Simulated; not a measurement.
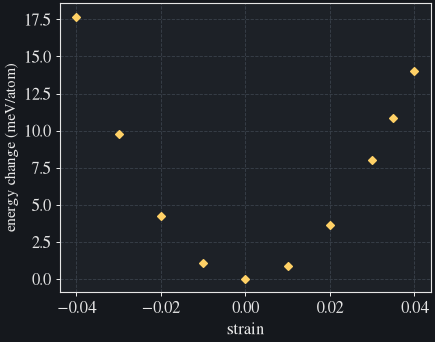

The picture above shows the energy change against strain for TiAl, space group P4/mmm (No. 123).

The given structure:
```xyz
2
Lattice="2.8221 0.0000 0.0000 0.0000 2.8221 0.0000 0.0000 0.0000 4.0768" Properties=species:S:1:pos:R:3 pbc="T T T"
Ti    0.0000    0.0000    0.0000
Al    1.4110    1.4110    2.0384
```

Computed with an electronic-structure code: homogeneous strain of a crystal along one Voigt pattern with engineering shear, fractional coordinates fixed, by plane-wave density functional theory with PAW datasets, free energies less that of the undisturbed cell, pressure positive in compression; scalar-relativistic. Level: PBE, no spin polarisation.

| setting | value |
| --- | --- |
| wave cutoff | 420 eV |
| k mesh | 22×22×16 |
| occupations | Gaussian |
| smearing width | 0.15 eV |
| k shift | (0, 0, 0) (mesh steps) |
| start | relaxed |
| strain pattern | (1, 0, 0, 0, 0, 0) (xx yy zz yz xz xy with engineering shear) |

From this curve and the settings, what does the calculation give for the tensile stress summed over the strain pattern and pressure at the same points?

The tensile stress summed over the strain pattern rises from −9.1 GPa at strain −0.040 to 6.7 GPa at 0.040, and changes sign near 0.000. The pressure falls from 5.151 GPa at strain −0.040 to −4.021 GPa at 0.040, and changes sign near 0.000.

```json
{"strain": "-0.040", "tensile stress summed over the strain pattern (GPa)": "-9.1", "pressure (GPa)": "5.151"}
{"strain": "-0.030", "tensile stress summed over the strain pattern (GPa)": "-6.6", "pressure (GPa)": "3.760"}
{"strain": "-0.020", "tensile stress summed over the strain pattern (GPa)": "-4.3", "pressure (GPa)": "2.445"}
{"strain": "-0.010", "tensile stress summed over the strain pattern (GPa)": "-2.1", "pressure (GPa)": "1.204"}
{"strain": "0.000", "tensile stress summed over the strain pattern (GPa)": "-0.1", "pressure (GPa)": "0.031"}
{"strain": "0.010", "tensile stress summed over the strain pattern (GPa)": "1.8", "pressure (GPa)": "-1.075"}
{"strain": "0.020", "tensile stress summed over the strain pattern (GPa)": "3.5", "pressure (GPa)": "-2.117"}
{"strain": "0.030", "tensile stress summed over the strain pattern (GPa)": "5.2", "pressure (GPa)": "-3.098"}
{"strain": "0.035", "tensile stress summed over the strain pattern (GPa)": "5.9", "pressure (GPa)": "-3.567"}
{"strain": "0.040", "tensile stress summed over the strain pattern (GPa)": "6.7", "pressure (GPa)": "-4.021"}
```

Cost: 10 of the runs behind this (PBE single point; inputs of 2 atoms) needed 11 to 28 s of wall time each (median 15 s), on one thread of Intel Xeon 6975P-C (Granite Rapids). Launch command: `dft run input.yaml --threads 1 --pin off --max-ram 2560MiB --backend cpu --events-out ev --progress --plain --runs-dir out`. The hosts were shared, and the program was a development build.
